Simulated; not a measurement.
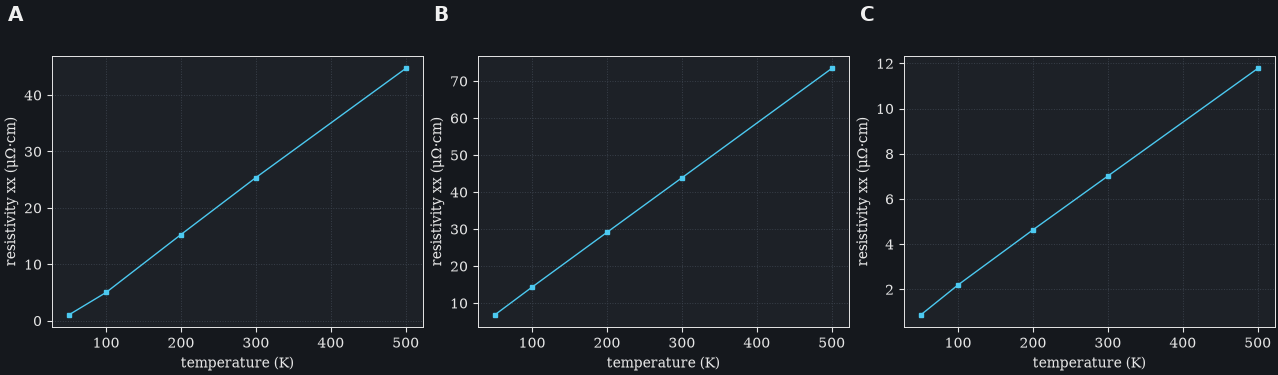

Each panel shows the resistivity xx against temperature for one of these solids: BaSi₂, P-3m1 (No. 164), 25.5 Å³/atom; HgPt, P4/mmm (No. 123), 18.1 Å³/atom; NaHg₂, P6/mmm (No. 191), 26.0 Å³/atom.

How it was computed, with an electronic-structure code: plane-wave density functional theory, PAW datasets, Methfessel-Paxton smearing 0.2 eV: resistivity and Hall coefficient from the Boltzmann equation with scattering by harmonic phonons alone, displaced supercell. Level: PBE, no spin polarisation.

Question: Match the panels to the solids.

Answer: A is BaSi₂ (resistivity xx from 1.0 μΩ·cm to 44.7 μΩ·cm); B is NaHg₂ (resistivity xx from 6.8 μΩ·cm to 73.4 μΩ·cm); C is HgPt (resistivity xx from 0.9 μΩ·cm to 11.8 μΩ·cm).

For BaSi₂, limits of the calculation: no spin-orbit coupling, which matters for these elements; not converged in the fine mesh; small supercell, couplings not converged in it.

For HgPt, limits of the calculation: no spin-orbit coupling, which matters for these elements; not converged in the fine mesh; small supercell, couplings not converged in it.

For NaHg₂, limits of the calculation: no spin-orbit coupling, which matters for these elements; not converged in the fine mesh; small supercell, couplings not converged in it.

Run times: 3 timed runs behind this (PBE phonon) took 92 s to 4.1 min of wall time each, on 8 threads of Arm Neoverse V1 or Arm Neoverse V2. Launch command: `dft run input.yaml --threads 8 --pin off --max-ram 15360MiB --backend cpu --events-out ev --progress --plain --runs-dir out`. The hosts were shared, and the program was a development build.
